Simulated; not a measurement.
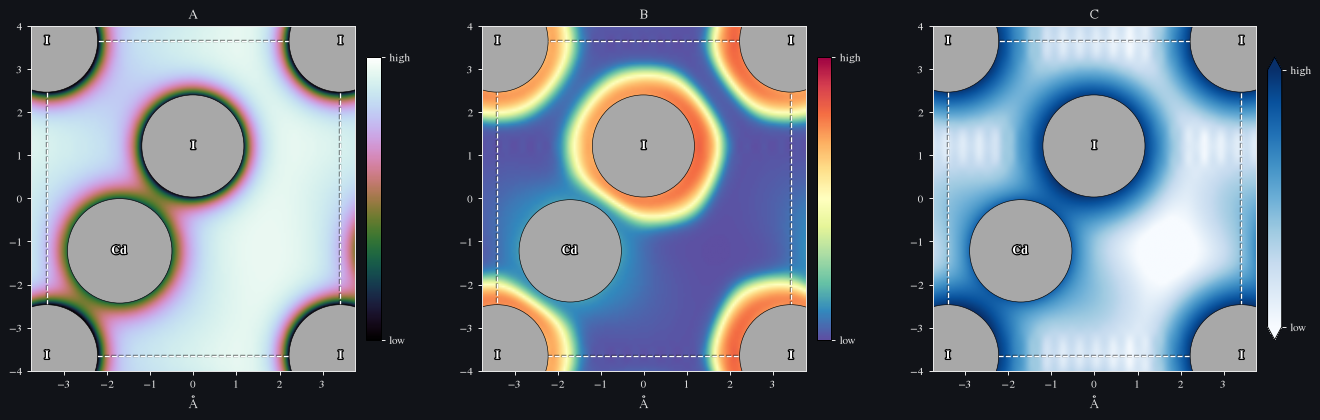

CdI2: 3 fields on the (110) plane of the conventional cell, with unlabelled colour scales. Grey discs cover the atomic cores.

Space group P-3m1.

All numbers below come from Kohn-Sham DFT of a periodic cell, r2SCAN, built-in PAW.

```
I Cd
1.0
     4.21552    0.00000    0.00000
    -2.10776    3.65074    0.00000
     0.00000    0.00000    6.81297
I Cd
2 1
Direct
  0.66667 0.33333 0.75080
  0.33333 0.66667 0.24920
  0.00000 0.00000 0.00000
```

Question: Which field does each panel show? The fields are: electron localisation function, electrostatic potential energy of an electron and valence pseudo-density.

Answer: Panel A: electrostatic potential energy of an electron (low next to the atoms, rising into the space between them). Panel B: electron localisation function. Panel C: valence pseudo-density. From the grid: Cd–I (2.97 Å): the density is about 0.27 e/Å³ at the midpoint; the ELF is about 0.45 at the midpoint and 0.15 at its lowest between the atoms.

Run time: the r2SCAN single point behind this (3 atoms in its input) took 10 s on 2 threads of Intel Xeon at 2.7 GHz, with a peak memory of 0.66 GiB. Command: `dft run input.yaml --threads 2 --pin off --max-ram 5632MiB --backend cpu --events-out ev --progress --plain --runs-dir out`. The host was shared, and the program was a development build.
